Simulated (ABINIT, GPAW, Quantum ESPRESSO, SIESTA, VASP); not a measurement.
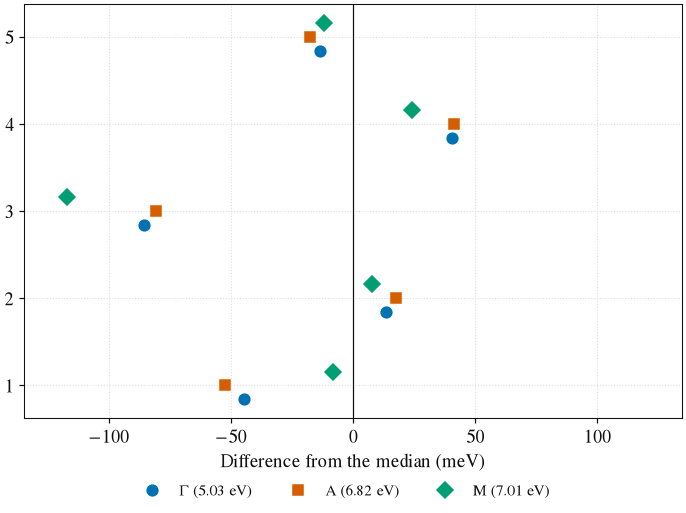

Lowest conduction level at each named k point, counted from the valence-band top at Γ, for rutile-type SiO₂, space group P4_2/mnm (No. 136), 6 atoms in the cell; a = 4.233 Å, c = 2.693 Å (tetragonal axes). Five programs ran PBE (no spin polarisation, no spin-orbit coupling) on the same cell and 6×6×10 k mesh. The plot shows each result less the median of the plane-wave runs, which the legend gives.

> The programs are ABINIT, GPAW, Quantum ESPRESSO, SIESTA and VASP. Which number lies farthest out, and which program is it likely to be?

Number 3, off by −117 meV at M; it is SIESTA (local basis). The numbers: 1 ABINIT; 2 Quantum ESPRESSO; 3 SIESTA; 4 GPAW; 5 VASP.

The plane-wave programs (VASP, Quantum ESPRESSO, ABINIT and GPAW) agree within 94 meV at these points. SIESTA departs by up to −117 meV (at M).

```
         program         kind  valence electrons  Γ (eV)  A (eV)  M (eV)
          ABINIT  plane waves                 32   4.985   6.766   7.005
Quantum ESPRESSO  plane waves                 32   5.043   6.836   7.021
          SIESTA  local basis                 32   4.944   6.738   6.896
            GPAW  plane waves                 32   5.070   6.860   7.037
            VASP  plane waves                 32   5.016   6.801   7.001
```

Settings. JTH PAW PBE v2.0, 626 eV cutoff, Fermi-Dirac smearing of 0.05 eV (ABINIT). SSSP 1.3 efficiency PBE, 748 eV cutoff, Fermi-Dirac smearing of 0.05 eV (Quantum ESPRESSO 7.5). PseudoDojo 0.4 standard (PBE files), DZP (energy shift 0.003 Ry) basis, Fermi-Dirac smearing of 0.05 eV (SIESTA 5.4.2). GPAW PAW data sets (gpaw-data 1.2.1), 800 eV cutoff, Fermi-Dirac smearing of 0.05 eV (GPAW 26.7.0). VASP PAW PBE potentials, release 64 (Si, O), 520 eV cutoff, Fermi-Dirac smearing of 0.05 eV (VASP).

LDA, GGA and most meta-GGA functionals understate gaps. The usual form of SiO2 is α-quartz. SIESTA: the basis of atomic orbitals isn't converged, which shifts gaps and empty levels.

Wall times with 6 atoms in the input: PBE single point in Quantum ESPRESSO, 36 s on 2 MPI ranks. The hosts were shared, so the times are rough.
